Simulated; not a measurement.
**MgSi₃₂ (charge +2): nudged elastic band (part 1 of 3)**

MgSi₃₂ (defect cell, 33 atoms in the cell, total charge +2), computed with DFT PBE, scalar-relativistic, plane waves, PAW, no spin polarisation.

The structure derives from a Materials Project entry. It belongs to a series of runs on one base structure; here: climbing-image band for the jump of Mg by 2.37 A.

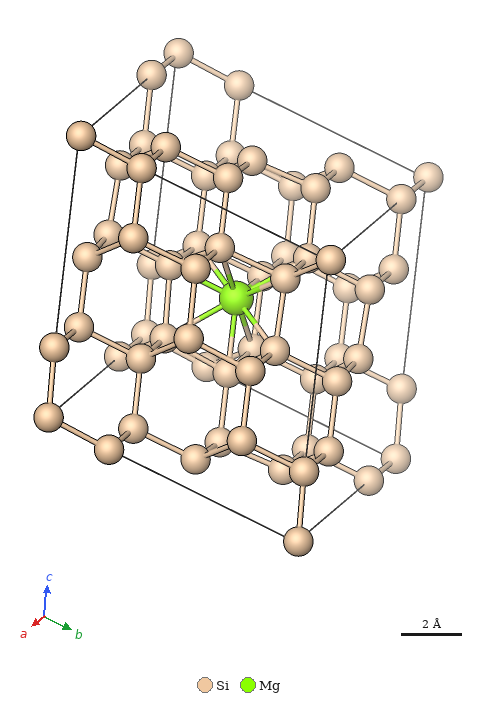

The starting structure (ball-and-stick view of the cell of the calculation, seen slightly off an axis). An atom can appear more than once, as a periodic image.

Input file:
```yaml
crystal:
  lattice:
    - [5.470093659, -5.470093659, -5.470093659]
    - [-5.470093659, -5.470093659, 5.470093659]
    - [-5.470093659, 5.470093659, -5.470093659]
  atoms:
    - { symbol: Si, position: [0.4999979972, 0.7519217317, 0.001680592] }
    - { symbol: Si, position: [0.4999990236, 0.0017059814, 0.7519837963] }
    - { symbol: Si, position: [0.4999882257, 0.2347964025, 0.4999754568] }
    - { symbol: Si, position: [0.2480640517, 0.7497489126, 0.2480618117] }
    - { symbol: Si, position: [0.4999887181, 0.500006225, 0.2349086286] }
    - { symbol: Si, position: [0.2502561661, -0.0016954614, -0.0017001921] }
    - { symbol: Si, position: [0.2480721316, 0.2480749007, 0.7497611491] }
    - { symbol: Si, position: [0.0016787571, 0.7519236772, 0.4999942536] }
    - { symbol: Si, position: [0.2348628723, 0.5000063867, 0.4999758278] }
    - { symbol: Si, position: [-0.0017084018, -0.0017068759, 0.2502732947] }
    - { symbol: Si, position: [-0.001678256, 0.2502503085, -0.0016810488] }
    - { symbol: Si, position: [0.7651694731, 0.7651879485, 0.7651565376] }
    - { symbol: Si, position: [0.0017086786, 0.5000004501, 0.7519745055] }
    - { symbol: Si, position: [0.7519549228, 0.0016951916, 0.4999966634] }
    - { symbol: Si, position: [0.7497576772, 0.2480723152, 0.248065646] }
    - { symbol: Si, position: [0.7519431865, 0.5000005944, 0.0016962331] }
    - { symbol: Si, position: [0.2500173582, 0.7500077833, 1.11392e-05] }
    - { symbol: Si, position: [0.2499786223, 0.9999995499, 0.7499873486] }
    - { symbol: Si, position: [0.246018022, 0.2460066605, 0.4999973446] }
    - { symbol: Si, position: [9.764e-07, 0.7499864172, 0.2500026554] }
    - { symbol: Si, position: [0.2460261892, 0.5000033276, 0.2460313011] }
    - { symbol: Si, position: [1.0116313921, 1.0116143227, 1.0116497093] }
    - { symbol: Si, position: [9.4636e-06, 0.2499934868, 0.7500073024] }
    - { symbol: Si, position: [0.7539837261, 0.7539889589, 0.5000129124] }
    - { symbol: Si, position: [-0.0115845907, 0.4999966506, 0.5000299031] }
    - { symbol: Si, position: [0.7499789715, 0.9999978066, 0.2499860379] }
    - { symbol: Si, position: [0.75001862, 0.2500147415, 1.53408e-05] }
    - { symbol: Si, position: [0.5000078953, 0.7539873415, 0.7539821501] }
    - { symbol: Si, position: [0.7539894369, 0.4999966852, 0.7539876521] }
    - { symbol: Si, position: [0.5000138212, 0.9883677928, 0.5000327855] }
    - { symbol: Si, position: [0.4999980387, 0.2460047299, 0.246021213] }
    - { symbol: Si, position: [0.5000120587, 0.499996867, -0.0115499483] }
    - { symbol: Mg, position: [0.5000434834, 0.4999759728, 0.5000905078] }
total_charge: 2
basis:
  ecutwfc: 420
  xc_grid: 2
kpoints:
  mp_grid: { grid: [2, 2, 2], shift: [0.5, 0.5, 0.5] }
hamiltonian:
  xc: pbe
scf:
  occupations: { method: gaussian, width: 0.02 }
output:
  forces: true
neb:
  images: 5
  f_tol: 0.05
  max_iterations: 70
  order_check: false
  final_atoms:
    - { symbol: Si, position: [0.5000065132, 0.7499905364, -7.3024e-06] }
    - { symbol: Si, position: [0.4999852585, -1.862e-05, 0.7499846592] }
    - { symbol: Si, position: [0.5039952701, 0.2500019613, 0.503978787] }
    - { symbol: Si, position: [0.2500033494, 0.7615845907, 0.2499700969] }
    - { symbol: Si, position: [0.5039933395, 0.503981978, 0.2500026554] }
    - { symbol: Si, position: [0.2500033148, -0.0039894369, -0.0039876521] }
    - { symbol: Si, position: [0.250003133, 0.2499879413, 0.7615499483] }
    - { symbol: Si, position: [1.35828e-05, 0.7499990236, 0.4999973446] }
    - { symbol: Si, position: [0.2499966724, 0.5039738108, 0.5039686989] }
    - { symbol: Si, position: [-0.0039889589, -0.0039837261, 0.2499870876] }
    - { symbol: Si, position: [-0.0039873415, 0.2499921047, -0.0039821501] }
    - { symbol: Si, position: [0.7383856773, 0.7383686079, 0.7383502907] }
    - { symbol: Si, position: [-7.7833e-06, 0.4999826418, 0.7499888608] }
    - { symbol: Si, position: [0.7500021934, 2.10285e-05, 0.5000139621] }
    - { symbol: Si, position: [0.7616322072, 0.2499861788, 0.2499672145] }
    - { symbol: Si, position: [0.7500004501, 0.5000213777, 1.26514e-05] }
    - { symbol: Si, position: [0.2499995499, 0.7482913214, -0.0019745055] }
    - { symbol: Si, position: [0.2499994056, 0.9980568135, 0.7483037669] }
    - { symbol: Si, position: [0.249993775, 0.2500112819, 0.5150913714] }
    - { symbol: Si, position: [-0.0019236772, 0.7483212429, 0.2500057464] }
    - { symbol: Si, position: [0.2499936133, 0.5151371277, 0.2500241722] }
    - { symbol: Si, position: [0.9848120515, 0.9848305269, 0.9848434624] }
    - { symbol: Si, position: [-0.0019217317, 0.2500020028, 0.748319408] }
    - { symbol: Si, position: [0.7517068759, 0.7517084018, 0.4997267053] }
    - { symbol: Si, position: [0.0002510874, 0.5019359483, 0.5019381883] }
    - { symbol: Si, position: [0.7483048084, 0.9980450772, 0.2500033366] }
    - { symbol: Si, position: [0.7482940186, 0.2500009764, -0.0019837963] }
    - { symbol: Si, position: [0.4997496915, 0.751678256, 0.7516810488] }
    - { symbol: Si, position: [0.7516954614, 0.4997438339, 0.7517001921] }
    - { symbol: Si, position: [0.5019276848, 1.0002423228, 0.501934354] }
    - { symbol: Si, position: [0.5152035975, 0.2500117743, 0.2500245432] }
    - { symbol: Si, position: [0.5019250993, 0.5019278684, 0.0002388509] }
    - { symbol: Mg, position: [0.2500240272, 0.2499565166, 0.2499094922] }
```

Launched with:
```bash
dft run input.yaml --threads 4 --pin off --max-ram 10240MiB --backend cpu --events-out ev --progress --plain --runs-dir out
```

The program's output:
```
Warning: neb: disabling space-group detection — the band's intermediate images generally break the endpoint symmetry, so no spatial operation reduces the k-mesh or symmetrises the density, except that a semilocal band can use its path's symmetry ahead of convergence; time reversal is kept, so that k and −k are solved as one point where they differ and the mesh holds both, and exact exchange and, on two spinor components, a DFT+U term hold to it where the run has them: on two components no moment then forms, and a state that bears one, which a typed moment (crystal.atoms[].spin; refused beside efield: under a hybrid functional) reaches, can lie lower, under hf by electronvolts; crystal.symmetry.detect: false (a key that needs symmetry detection or time reversal refuses this as the deck is read) with time_reversal: false beside it drops time reversal too
Engine: dft, x86_64-unknown-linux-gnu
Pseudopotentials: kind: paw
Pseudopotential: Si, paw, valence charge 4, recommended cutoff 420 eV (normal), Si.paw
Pseudopotential: Mg, paw, valence charge 10, recommended cutoff 420 eV (normal), Mg.paw
Functional definition: PBE
  parameter kappa = 0.804
  parameter beta = 0.06672455060314922
  exchange = pbe_x(kappa = kappa, mu = beta*pi^2/3)
  correlation = pbe_c(beta = beta)
parallel-image band execution: 4 concurrent image workers
NEB image 0
Crystal: 33 atoms, lattice volume = 654.703 Å³
Basis set: ecut = 420 eV, 12839 PW (Γ), exchange–correlation on 128×128×128 points (8 copies of the dense FFT grid, shifted against one another)
Bands: 101, of which v1, the nominal top of the filled ones, is band 68 counted from 1 (67 counted from 0)
Symmetry: 1 space group operations
k-points: 4 of 8 (time reversal used)
Non-local potential: Si, projectors of the file, l = 0: 2, l = 1: 2, l = 2: 2
Non-local potential: Mg, projectors of the file, l = 0: 3, l = 1: 2, l = 2: 1
PAW form: soft (Blöchl's): semilocal exchange-correlation on the pseudo side does not see the compensation charge
PAW one-centre angular grid: Si, 110 points (default); XC on 64 Gauss nodes
PAW one-centre angular grid: Mg, 110 points (default); XC on 64 Gauss nodes
Initial density: superposition of atomic densities (neutral atoms scaled as one to the charged cell's electrons: chi_scale 0, normalization atom), corrected by the library's trained network
Initial wavefunctions: pseudopotential atomic-orbital guess
Functional: x = pbe(κ = 0.804, μ = 0.2195149727645171), c = pbe(β = 0.06672455060314922)
SCF iter   1: F=—  HF=-22281.798327 eV  |F-HF|=—  |Δ(HF+E_count)|=         —  Δρ=8.15e-3  dr2=1.08e0  ethr=1.77e-3  ⟨swp⟩=6.5  Hψ=1946  notcnv=0  defer=62
preconditioner: auto → Resta (q_TF=auto, 2.100 Å⁻¹)  ε∞=5.4  [insulator: Δε(μ)=1.177 eV  Ē_g=7.818 eV  σ=0.020 eV  W_gap=1.00  n_scr=86 (ndim 8)  ℏωp=16.4 eV  f_vac=0.000  D(μ)=0.00/eV (n_scr^D=0)  ε∞_Penn≈5.4]
SCF iter   2: F=—  HF=-22281.540386 eV  |F-HF|=—  |Δ(HF+E_count)|=   2.58e-1  Δρ=3.50e-3  dr2=1.51e-1  ethr=7.97e-4  ⟨swp⟩=3.0  Hψ=787  notcnv=0  defer=96
SCF iter   3: F=—  HF=-22281.494702 eV  |F-HF|=—  |Δ(HF+E_count)|=   4.57e-2  Δρ=9.38e-4  dr2=8.52e-3  ethr=1.11e-4  ⟨swp⟩=3.0  Hψ=634  notcnv=0  defer=102
SCF iter   4: F=—  HF=-22281.492850 eV  |F-HF|=—  |Δ(HF+E_count)|=   1.85e-3  Δρ=1.53e-4  dr2=1.58e-4  ethr=6.26e-6  ⟨swp⟩=2.0  Hψ=596  notcnv=0  defer=102
SCF iter   5: F=—  HF=-22281.492982 eV  |F-HF|=—  |Δ(HF+E_count)|=   1.32e-4  Δρ=3.55e-5  dr2=1.30e-5  ethr=1.16e-7  ⟨swp⟩=2.0  Hψ=569  notcnv=0  defer=102
SCF iter   6: F=—  HF=-22281.492742 eV  |F-HF|=—  |Δ(HF+E_count)|=   2.39e-4  Δρ=1.16e-5  dr2=1.00e-6  ethr=9.54e-9  ⟨swp⟩=2.0  Hψ=676  notcnv=0  defer=102
SCF iter   7: F=-22281.492744 eV  HF=-22281.492744 eV  |F-HF|=3.84e-8  |Δ(HF+E_count)|=   1.22e-6  Δρ=2.94e-6  dr2=4.18e-8  ethr=7.35e-11  ⟨swp⟩=5.0  Hψ=1400  notcnv=0
SCF 1 converged in 7 iterations: F = -22281.492744 eV  dr2 = 4.18e-8
  greatest PAW one-centre occupation: 1.000 electrons in one spin orbital (limit 2), on the Mg atom at site 32 (counted from 0), in its partial waves of l = 0
NSCF: frozen V_eff on 4 k-points
NEB image 6
SCF iter   1: F=—  HF=-22281.798341 eV  |F-HF|=—  |Δ(HF+E_count)|=         —  Δρ=8.15e-3  dr2=1.08e0  ethr=1.77e-3  ⟨swp⟩=6.5  Hψ=1946  notcnv=0  defer=58
preconditioner: auto → Resta (q_TF=auto, 2.100 Å⁻¹)  ε∞=5.4  [insulator: Δε(μ)=1.177 eV  Ē_g=7.817 eV  σ=0.020 eV  W_gap=1.00  n_scr=86 (ndim 8)  ℏωp=16.4 eV  f_vac=0.000  D(μ)=0.00/eV (n_scr^D=0)  ε∞_Penn≈5.4]
SCF iter   2: F=—  HF=-22281.540367 eV  |F-HF|=—  |Δ(HF+E_count)|=   2.58e-1  Δρ=3.50e-3  dr2=1.51e-1  ethr=7.97e-4  ⟨swp⟩=3.0  Hψ=787  notcnv=0  defer=96
SCF iter   3: F=—  HF=-22281.494714 eV  |F-HF|=—  |Δ(HF+E_count)|=   4.57e-2  Δρ=9.38e-4  dr2=8.53e-3  ethr=1.11e-4  ⟨swp⟩=3.0  Hψ=634  notcnv=0  defer=102
SCF iter   4: F=—  HF=-22281.492848 eV  |F-HF|=—  |Δ(HF+E_count)|=   1.87e-3  Δρ=1.53e-4  dr2=1.58e-4  ethr=6.28e-6  ⟨swp⟩=2.0  Hψ=596  notcnv=0  defer=102
SCF iter   5: F=—  HF=-22281.492990 eV  |F-HF|=—  |Δ(HF+E_count)|=   1.42e-4  Δρ=3.53e-5  dr2=1.28e-5  ethr=1.16e-7  ⟨swp⟩=2.0  Hψ=569  notcnv=0  defer=102
SCF iter   6: F=—  HF=-22281.492742 eV  |F-HF|=—  |Δ(HF+E_count)|=   2.48e-4  Δρ=1.15e-5  dr2=9.86e-7  ethr=9.39e-9  ⟨swp⟩=2.0  Hψ=676  notcnv=0  defer=102
SCF iter   7: F=-22281.492744 eV  HF=-22281.492744 eV  |F-HF|=3.83e-8  |Δ(HF+E_count)|=   1.18e-6  Δρ=2.95e-6  dr2=4.16e-8  ethr=7.35e-11  ⟨swp⟩=5.0  Hψ=1392  notcnv=0
SCF 2 converged in 7 iterations: F = -22281.492744 eV  dr2 = 4.16e-8
[... from here on the iterations of each SCF are left out, up to the last one ...]
NSCF: frozen V_eff on 4 k-points
NEB end point (image 0): max|allowed force component| = 2.489e-3 eV/Å (the criterion of neb.relax_end_points is 1.000e-2)
NEB end point (image 6): max|allowed force component| = 2.490e-3 eV/Å (the criterion of neb.relax_end_points is 1.000e-2)
NEB image 1
preconditioner: auto → Resta (q_TF=auto, 2.100 Å⁻¹)  ε∞=5.4  [insulator: Δε(μ)=1.160 eV  Ē_g=7.821 eV  σ=0.020 eV  W_gap=1.00  n_scr=86 (ndim 8)  ℏωp=16.4 eV  f_vac=0.000  D(μ)=0.00/eV (n_scr^D=0)  ε∞_Penn≈5.4]
SCF 3 converged in 7 iterations: F = -22281.035643 eV  dr2 = 4.63e-8
NEB image 2
preconditioner: auto → Resta (q_TF=auto, 2.100 Å⁻¹)  ε∞=5.4  [insulator: Δε(μ)=1.131 eV  Ē_g=7.822 eV  σ=0.020 eV  W_gap=1.00  n_scr=86 (ndim 8)  ℏωp=16.4 eV  f_vac=0.000  D(μ)=0.00/eV (n_scr^D=0)  ε∞_Penn≈5.4]
SCF 4 converged in 7 iterations: F = -22280.232506 eV  dr2 = 5.02e-8
NEB image 3
preconditioner: auto → Resta (q_TF=auto, 2.100 Å⁻¹)  ε∞=5.4  [insulator: Δε(μ)=1.119 eV  Ē_g=7.821 eV  σ=0.020 eV  W_gap=1.00  n_scr=86 (ndim 8)  ℏωp=16.4 eV  f_vac=0.000  D(μ)=0.00/eV (n_scr^D=0)  ε∞_Penn≈5.4]
SCF 5 converged in 7 iterations: F = -22279.849955 eV  dr2 = 5.25e-8
NEB image 4
SCF 6 converged in 7 iterations: F = -22280.232506 eV  dr2 = 5.07e-8
NEB image 5
SCF 7 converged in 7 iterations: F = -22281.035643 eV  dr2 = 4.63e-8
NEB iter   1: max|band force component| = 1.661e0 eV/Å  barrier→ = 1.6428 eV  barrier← = 1.6428 eV  Δτ_max = 0.0715 Å  (49 SCF iters)
NEB image 1
Initial density: handed on by an earlier stage of this run
Initial wavefunctions: those handed on with the density
preconditioner: auto → Resta (q_TF=auto, 2.100 Å⁻¹)  ε∞=5.4  [insulator: Δε(μ)=1.222 eV  Ē_g=7.820 eV  σ=0.020 eV  W_gap=1.00  n_scr=86 (ndim 8)  ℏωp=16.4 eV  f_vac=0.000  D(μ)=0.00/eV (n_scr^D=0)  ε∞_Penn≈5.4]
SCF 8 converged in 6 iterations: F = -22281.211758 eV  dr2 = 9.03e-8
NEB image 2
preconditioner: auto → Resta (q_TF=auto, 2.100 Å⁻¹)  ε∞=5.4  [insulator: Δε(μ)=1.221 eV  Ē_g=7.819 eV  σ=0.020 eV  W_gap=1.00  n_scr=86 (ndim 8)  ℏωp=16.4 eV  f_vac=0.000  D(μ)=0.00/eV (n_scr^D=0)  ε∞_Penn≈5.4]
SCF 9 converged in 7 iterations: F = -22280.632241 eV  dr2 = 6.17e-9
NEB image 3
preconditioner: auto → Resta (q_TF=auto, 2.100 Å⁻¹)  ε∞=5.4  [insulator: Δε(μ)=1.222 eV  Ē_g=7.818 eV  σ=0.020 eV  W_gap=1.00  n_scr=86 (ndim 8)  ℏωp=16.4 eV  f_vac=0.000  D(μ)=0.00/eV (n_scr^D=0)  ε∞_Penn≈5.4]
SCF 10 converged in 7 iterations: F = -22280.352292 eV  dr2 = 5.66e-9
NEB image 4
SCF 11 converged in 7 iterations: F = -22280.632241 eV  dr2 = 6.23e-9
NEB image 5
SCF 12 converged in 6 iterations: F = -22281.211758 eV  dr2 = 9.06e-8
NEB iter   2: max|band force component| = 5.622e-1 eV/Å  barrier→ = 1.1405 eV  barrier← = 1.1405 eV  Δτ_max = 0.0369 Å  (33 SCF iters)
NEB image 1
preconditioner: auto → Resta (q_TF=auto, 2.100 Å⁻¹)  ε∞=5.4  [insulator: Δε(μ)=1.216 eV  Ē_g=7.818 eV  σ=0.020 eV  W_gap=1.00  n_scr=86 (ndim 8)  ℏωp=16.4 eV  f_vac=0.000  D(μ)=0.00/eV (n_scr^D=0)  ε∞_Penn≈5.4]
SCF 13 converged in 6 iterations: F = -22281.219312 eV  dr2 = 1.31e-8
NEB image 2
preconditioner: auto → Resta (q_TF=auto, 2.100 Å⁻¹)  ε∞=5.4  [insulator: Δε(μ)=1.200 eV  Ē_g=7.813 eV  σ=0.020 eV  W_gap=1.00  n_scr=86 (ndim 8)  ℏωp=16.4 eV  f_vac=0.000  D(μ)=0.00/eV (n_scr^D=0)  ε∞_Penn≈5.4]
SCF 14 converged in 6 iterations: F = -22280.677053 eV  dr2 = 3.54e-8
NEB image 3
preconditioner: auto → Resta (q_TF=auto, 2.100 Å⁻¹)  ε∞=5.4  [insulator: Δε(μ)=1.194 eV  Ē_g=7.811 eV  σ=0.020 eV  W_gap=1.00  n_scr=86 (ndim 8)  ℏωp=16.4 eV  f_vac=0.000  D(μ)=0.00/eV (n_scr^D=0)  ε∞_Penn≈5.4]
SCF 15 converged in 6 iterations: F = -22280.420247 eV  dr2 = 3.10e-8
NEB image 4
SCF 16 converged in 6 iterations: F = -22280.677053 eV  dr2 = 3.55e-8
NEB image 5
SCF 17 converged in 6 iterations: F = -22281.219312 eV  dr2 = 1.30e-8
NEB iter   3: max|band force component| = 6.216e-2 eV/Å  barrier→ = 1.0725 eV  barrier← = 1.0725 eV  CI = image 3  Δτ_max = 0.0069 Å  (30 SCF iters)
NEB image 1
preconditioner: auto → Resta (q_TF=auto, 2.100 Å⁻¹)  ε∞=5.4  [insulator: Δε(μ)=1.212 eV  Ē_g=7.817 eV  σ=0.020 eV  W_gap=1.00  n_scr=86 (ndim 8)  ℏωp=16.4 eV  f_vac=0.000  D(μ)=0.00/eV (n_scr^D=0)  ε∞_Penn≈5.4]
SCF 18 converged in 4 iterations: F = -22281.218868 eV  dr2 = 4.14e-8
```

Timing: a run of the PBE path search behind this (33 atoms in its input) needed 4.8 min (wall time) on 4 threads of Arm Neoverse V1, with a peak memory of 2.8 GiB. The host was shared, so the time is rough. The program was a development build.
